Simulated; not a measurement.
Consider this structure.

```yaml
crystal:
  lattice:
    - [5.64099, 0.00000, 0.00000]
    - [0.00000, 5.64099, 0.00000]
    - [0.00000, 0.00000, 5.64099]
  atoms:
    - { symbol: Rb, position: [0.50000, 0.50000, 0.50000] }
    - { symbol: Pb, position: [0.00355, 0.00000, 0.00000] }
    - { symbol: Cl, position: [0.50000, 0.00000, 0.00000] }
    - { symbol: Cl, position: [0.00000, 0.50000, 0.00000] }
    - { symbol: Cl, position: [0.00000, 0.00000, 0.50000] }
```

Q: Interpret the file: composition, symmetry and coordination.

A: This is RbPbCl3. Strictly the space group is P4mm (No. 99, within 0.01 Å). It is a distorted form of a primitive cubic structure, space group Pm-3m (No. 221) within 0.25 Å: cubic perovskite. Content of the cell: 1 Rb, 1 Pb, 3 Cl (Z = 1). Rb is linked to twelve Cl in a cuboctahedral arrangement at 3.99 Å. Pb is linked to six Cl in an octahedral arrangement at 2.80 to 2.84 Å. Cl is coordinated by four Rb and two Pb in a distorted octahedral arrangement (3.99 Å to Rb, 2.80 to 2.84 Å to Pb). The bonds build a three-dimensional framework.

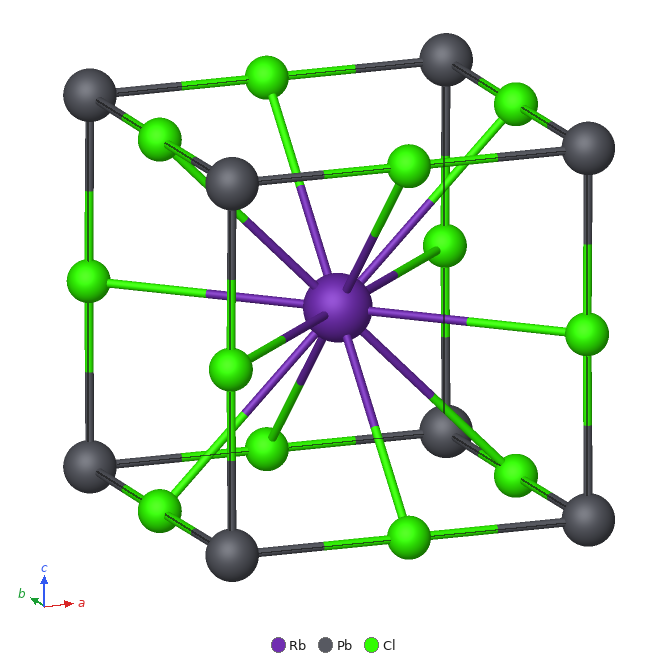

Ball-and-stick representation of a periodic structure, projected slightly off an axis. The wireframe shows the unit cell.

Source of the structure: a structure listed in the Materials Project. The cell was then strained or its atoms displaced on purpose. The program was used for an electronic-structure calculation on it.

Time and hardware: the PBE+D3(BJ) single point behind this (5 atoms in its input) took 50 s of wall time on one thread of Intel Xeon at 2.5 GHz (Skylake/Cascade Lake), with a peak memory of 0.46 GiB. Command: `dft run input.yaml --threads 1 --pin off --max-ram 2560MiB --backend cpu --events-out ev --progress --plain --runs-dir out`. The host was shared, so the time is rough. The program was a development build.
